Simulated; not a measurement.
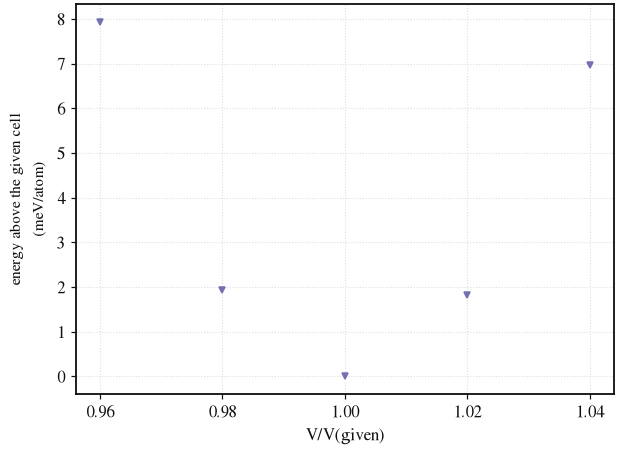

The figure shows the energy above the given cell against V/V(given) for ZnO, space group P6_3mc (No. 186).

Structure:
```xyz
4
Lattice="3.3190 0.0000 0.0000 -1.6595 2.8743 0.0000 0.0000 0.0000 5.3518" Properties=species:S:1:pos:R:3 pbc="T T T"
Zn    0.0000    1.9162    0.0078
Zn    1.6595    0.9581    2.6836
O     0.0000    1.9162    2.0372
O     1.6595    0.9581    4.7131
```

Method: plane-wave density functional theory, PAW datasets, Gaussian smearing 0.05 eV: equation of state, the given zero-pressure cell scaled in volume with shape and atoms relaxed. Level: RPBE, no spin polarisation. The state reached is without moments.

| setting | value |
| --- | --- |
| exact exchange fraction | 0 |
| fraction rule | fixed |
| exchange screening | 0 1/Å |
| wave cutoff | 420 eV |
| k mesh | 8×8×6 |

V(given) is 12.76 Å³/atom.

From this curve and the settings, what does the calculation give for the pressure at the same points?

The pressure falls from 5.19 GPa at V/V(given) 0.96 to −4.18 GPa at 1.04, and changes sign near 1.00.

```tsv
V/V(given)	pressure (GPa)
0.96	5.19
0.98	2.45
1.00	-0.01
1.02	-2.21
1.04	-4.18
```

Run times: 5 of the runs behind this (RPBE fixed-volume relaxation; inputs of 4 atoms) took 2.8 to 3 s of wall time each (median 2.9 s), on 4 threads of Arm Neoverse V2. Launch command: `dft run input.yaml --threads 4 --pin off --max-ram 8192MiB --backend cpu --events-out ev --progress --plain --runs-dir out`. The hosts were shared, and the program was a development build.
